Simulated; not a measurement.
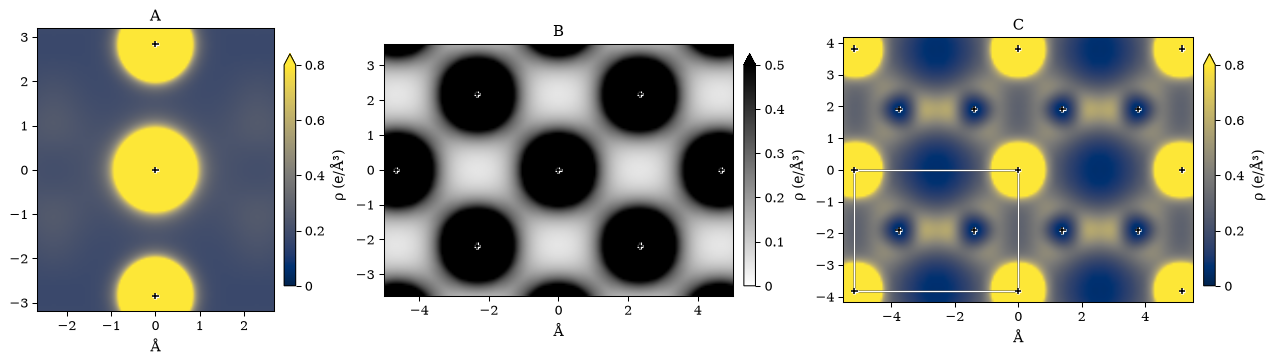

The valence pseudo-density of 3 systems, each on a plane through atoms (crosses mark nuclei in the plane).

All numbers below come from an electronic-structure code, Kohn-Sham DFT of a periodic cell, PBEsol, built-in PAW.

System 1: Te, the (011̄) plane of the conventional cell. Space group R-3m; a structure from a database of computed crystals, not necessarily the ambient phase; computed pressure about −2 GPa in this cell.

System 2: TiNb, the (101) plane of the conventional cell. Space group Cmmm; a structure from a database of computed crystals, not necessarily the ambient phase; computed pressure about −6 GPa in this cell.

System 3: FeSi2, the (11̄0) plane of the conventional cell. Space group P4/mmm; computed pressure about −5 GPa in this cell; the program warned that a starting moment wasn't kept; spin-polarised, but the moments vanished.

```
Fe Si
1.0
     2.70178    0.00000    0.00000
     0.00000    2.70178    0.00000
     0.00000    0.00000    5.16196
Fe Si
1 2
Cartesian
  0.0000 0.0000 0.0000
  1.3509 1.3509 3.7682
  1.3509 1.3509 1.3937
```

Q: Which map belongs to which system?

A: Panel A is system 2, TiNb: the plane holds Nb and Ti. Ti–Nb (2.84 Å): the density is about 0.24 e/Å³ at the midpoint. Panel B is system 1, Te: the plane holds Te. Te–Te (3.20 Å): ρ at the midpoint is about 0.23 e/Å³. Panel C is system 3, FeSi2: the plane holds Fe and Si. Fe–Si (2.36 Å): the density is about 0.45 e/Å³ at the midpoint.

Time and hardware: 3 timed runs behind this (PBEsol single point) took 1.6 to 8.5 s of wall time each, on one thread of Intel Xeon at 2.3 GHz. Launch command: `dft run input.yaml --threads 1 --pin off --max-ram 3584MiB --backend cpu --events-out ev --progress --plain --runs-dir out`. The hosts were shared, and the program was a development build.
